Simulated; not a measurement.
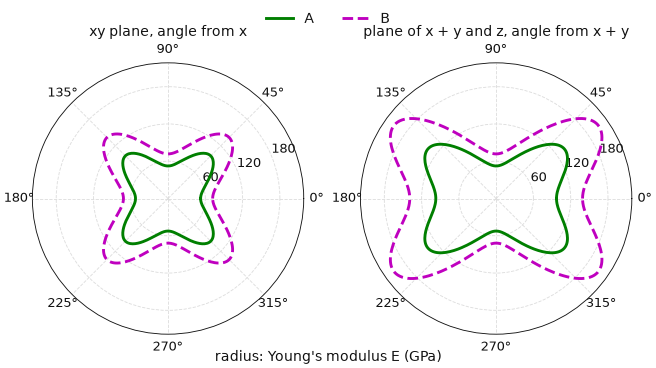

The figure compares two calculations of the directional Young's modulus. The first is for Ag, space group Fm-3m (No. 225).

Starting cell:
```
CELL_PARAMETERS angstrom
0.00000 1.99458 1.99458
1.99458 0.00000 1.99458
1.99458 1.99458 0.00000
ATOMIC_POSITIONS crystal
Ag 0.00000 0.00000 0.00000
```

Method: elastic stress-strain coefficients at zero temperature from small strains of the given cell, Voigt order xx yy zz yz xz xy, Cartesian axes of the cell vectors; plane waves with PAW datasets, Γ-centred k mesh. Level: PBE, no spin polarisation.

wave cutoff 420 eV; k mesh 20×20×20; occupations Fermi–Dirac; smearing width 0.15 eV; ions relaxed; strain amplitude 0.005.

In the second, the cell is expanded by 9.1 % in volume, to 17.32 Å³/atom.

Which of A and B is the second calculation, and what did the change do?

A. The bulk modulus falls from 171.0 to 108.2 GPa (−37 %), the shear modulus falls from 49.4 to 34.6 GPa (−30 %), the least Young's modulus over all directions falls from 71.8 to 52.4 GPa (−27 %) and the largest falls from 202.2 to 135.8 GPa (−33 %). The shift of the bulk modulus amounts to a pressure derivative K′ = −d ln K/d ln V of 5.25.

For both, limits of the calculation: metal sensitive to the k mesh.

Timing: of two timed runs behind this (PBE elastic-constant), the shorter took 54 s of wall time and the longer 57 s, on one thread of Intel Xeon Platinum 8488C (Sapphire Rapids). Launch command: `dft run input.yaml --threads 1 --pin off --max-ram 3072MiB --backend cpu --events-out ev --progress --plain --runs-dir out`. The hosts were shared, and the program was a development build.
